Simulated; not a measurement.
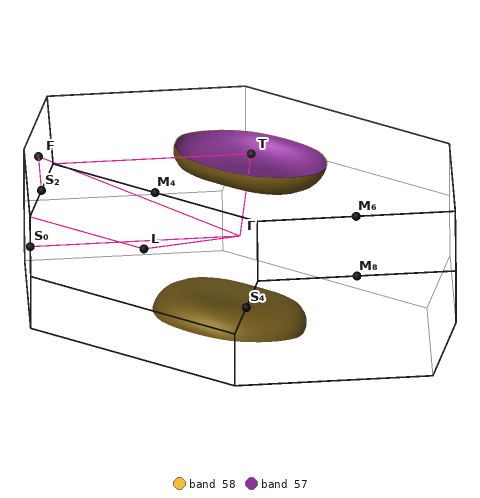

Constant-energy surfaces of InSe in space group R3m, 0.30 eV below the valence-band maximum (one colour a band).

These are results of an electronic-structure code, DFT PBE, spin-orbit coupling, plane waves, PAW; levels and slopes on a k mesh at the converged density, not measurements. Non-magnetic. k mesh for the levels: 12×12×12. Unrelaxed database geometry (largest force 0.4 eV/Å).

Masses come from a second pass at points close to the extrema; at the energies drawn a band may no longer be parabolic.

Q: Describe the band extrema that these surfaces surround.

A: Band 58 forms the valence edge; band 57 meets it there. Within this energy: one maximum at T, principal masses 0.050, 1.22 and 1.22 mₑ (mean of a spin-orbit pair that splits linearly in k, by up to ±0.12 eV Å along the axes).

Q: And the gap?

A: The gap is direct, 0.42 eV at this level of theory (semilocal functionals give gaps that are too small, and can reorder valleys that lie close).

Where one band's surface lies inside another's, the outer one hides all or part of it.

The mesh is coarse (steps of 0.15 Å⁻¹).

Time for the whole run: 15 min on 1 thread of Arm Neoverse V2, with other jobs on the host, peak memory 2.2 GiB.
